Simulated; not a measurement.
System: NaS.

Space group P6_3/mmc. The cell comes from a database of computed structures, not from a measurement.

```
Na S
1.0
     4.45155    0.00000    0.00000
    -2.22577    3.85515    0.00000
     0.00000    0.00000   10.17580
Na S
4 4
Direct
  0.00000 0.00000 0.00000
  0.00000 0.00000 0.50000
  0.33333 0.66667 0.25000
  0.66667 0.33333 0.75000
  0.33333 0.66667 0.64419
  0.66667 0.33333 0.14419
  0.66667 0.33333 0.35581
  0.33333 0.66667 0.85581
```

All numbers below come from an electronic-structure code, DFT LDA, scalar-relativistic, plane waves, PAW.

Question: Which states lie at the band edges, or at the Fermi level if it is a metal?

Answer: It is gapped, with a Kohn–Sham gap of 1.1 eV on the k-point mesh.
The top of the valence band: S 3p (over 95 %) by Löwdin projection on a minimal orbital set; in space S over 95 % and Na little.
The bottom of the conduction band: S 3p (65 %), S 3s (15 %) and Na 3s (15 %) by Löwdin projection on a minimal orbital set; in space S about 95 % and Na little.

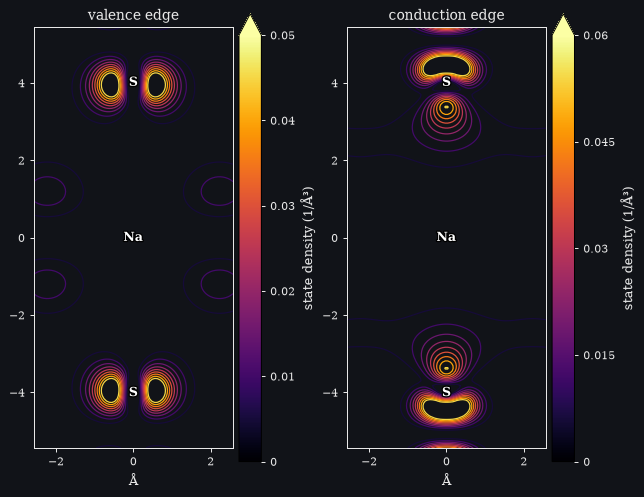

Computed densities of these states (windows −0.6 to 0.0 eV and +1.1 to +1.7 eV about the valence-band maximum) on the (100) plane of the conventional cell.

In a PAW calculation such maps are meaningful between the atoms, not at the nuclei.

Run times: of two timed runs behind this (inputs of 8 atoms), the shorter took 11 s of wall time and the longer 49 s, on 2 threads of Arm Neoverse N1. Launch command: `dft run input.yaml --threads 2 --pin off --max-ram 4096MiB --backend cpu --events-out ev --progress --plain --runs-dir out`. The hosts were shared with other jobs. The program was a development build.
